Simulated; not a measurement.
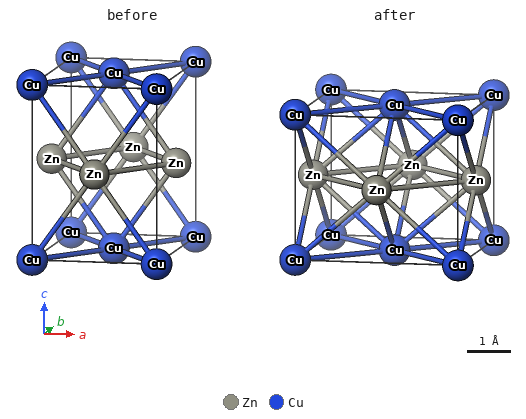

The structure of a crystal of ZnCu (set up in Cmmm) before (left) and after (right) a relaxation, at one scale.

A ball-and-stick model of the conventional cell (2 times the calculation's cell), seen slightly off an axis. Lengths and directions refer to the drawn axes.

Theory: DFT PBE, scalar-relativistic, plane waves, PAW. Settings: plane-wave cutoff 420 eV; k-point mesh 18 × 18 × 10; occupations gaussian; smearing width 0.1 eV; no spin polarisation; cell and atoms relaxed; force threshold 0.005 eV/Å; at most 80 steps.

> What changed between the two?

The energy falls by 41.4 meV per atom in 19 accepted moves (24 points after the start). All forces vanish by symmetry, so only the cell relaxes. Pressure: 0.14 GPa at the start and 0.01 GPa at the end. The line search rejected the trial steps at points 5, 8 of the run, counted from 0. The SCF was repeated 3 times at an unchanged geometry on a basis and grid sized afresh for the cell, which shifted the energy by 5.2 meV per atom at most. No atom moves by more than 0.005 Å relative to the cell. The drawn cell changes as follows: a 2.976 → 3.895 Å (+30.9 %), b 4.243 → 3.894 Å (−8.2 %), c 4.141 → 3.434 Å (−17.1 %); the volume changes by −0.4 %. Some distances before and after: Cu–Zn 2.964 → 2.596 Å, Zn–Zn 2.591 → 2.754 Å, Cu–Cu 2.591 → 2.754 Å, Cu–Zn 2.550 → 2.596 Å. The space group (tolerance 0.01 Å) goes from Cmmm (No. 65) to P4/mmm (No. 123). The run took roughly 7 core-minutes on a shared host.
